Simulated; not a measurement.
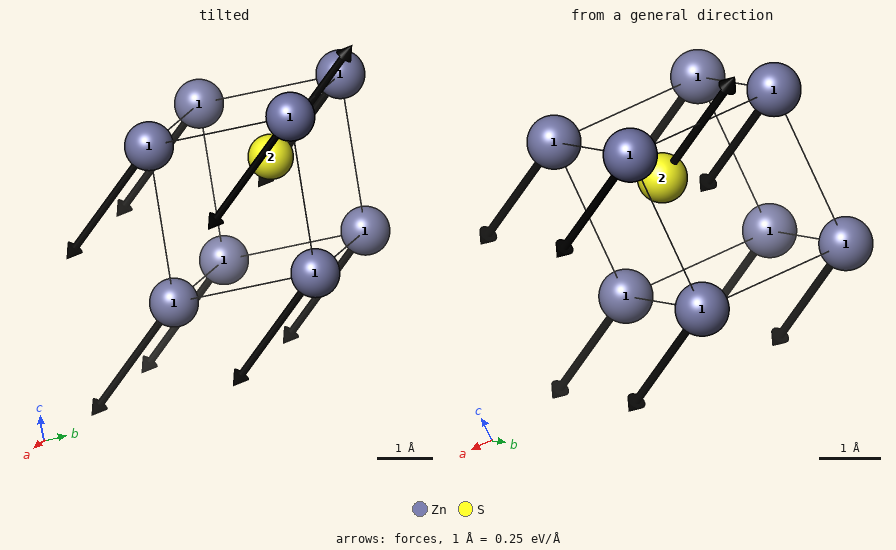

A spheres-only picture of a crystal structure, seen slightly off an axis and from a general direction. The outline marks the simulation cell. The arrows are the computed forces on the atoms.

System: ZnS. Computational set-up: DFT r2SCAN, scalar-relativistic, plane waves, PAW, 500 eV cutoff, Brillouin-zone sampling on an 8×8×8 mesh, Gaussian smearing of 0.05 eV, no spin polarisation.

Question: Could this be the end point of a relaxation?

Answer: No. The atoms still feel forces of up to about 0.56 eV/Å, far above a usual threshold of 0.01 to 0.03 eV/Å.

Question: Identify the atom with the maximum force.

Answer: Zn1 and S2, about 0.56 eV/Å.

The structure was taken from a structure as deposited in the Crystallography Open Database. The cell was then strained or its atoms displaced on purpose. It went into a calculation with the program.

The r2SCAN single point behind this (2 atoms in its input) took 28 s of wall time on one thread of Intel Xeon at 2.5 GHz (Skylake/Cascade Lake), with a peak memory of 0.5 GiB. The host was shared, and the program was a development build.
